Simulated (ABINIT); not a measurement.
Sr$_{3}$SnO

```
CELL_PARAMETERS angstrom
5.12000 0.00000 0.00000
0.00000 5.12000 0.00000
0.00000 0.00000 5.12000
ATOMIC_POSITIONS crystal
Sn 0.00000 0.00000 0.00000
Sr 0.50000 0.50000 0.00000
Sr 0.50000 0.00000 0.50000
Sr 0.00000 0.50000 0.50000
O 0.50000 0.50000 0.50000
```

Space group Pm-3m.

These are results of ABINIT, ABINIT Kohn-Sham DFT of a periodic cell, PBE, JTH PAW PBE v2.0, not measurements.

Question: What will maps of the valence pseudo-density show?

Answer: Sr–O (2.56 Å): the density is about 0.24 e/Å³ at the midpoint.
Sr–Sn (3.62 Å): the density is about 0.11 e/Å³ at the midpoint.

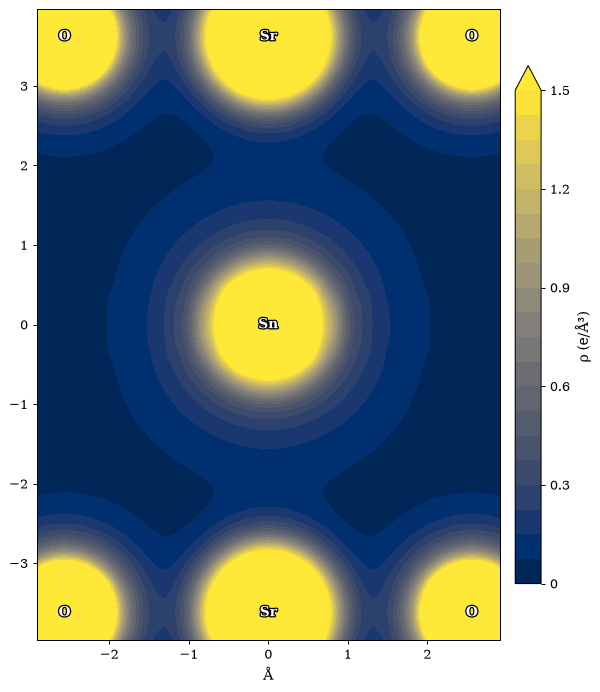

Computed valence pseudo-density on the (011) plane of the conventional cell. 

The density is the valence pseudo-density of a PAW calculation; it isn't the true density close to the nuclei.

Run time: the PBE single point behind this (5 atoms in its input) took 2.4 min of wall time on one thread of Arm Neoverse V1. The command was `abinit run.abi > log 2>&1`. The host was shared with other jobs.
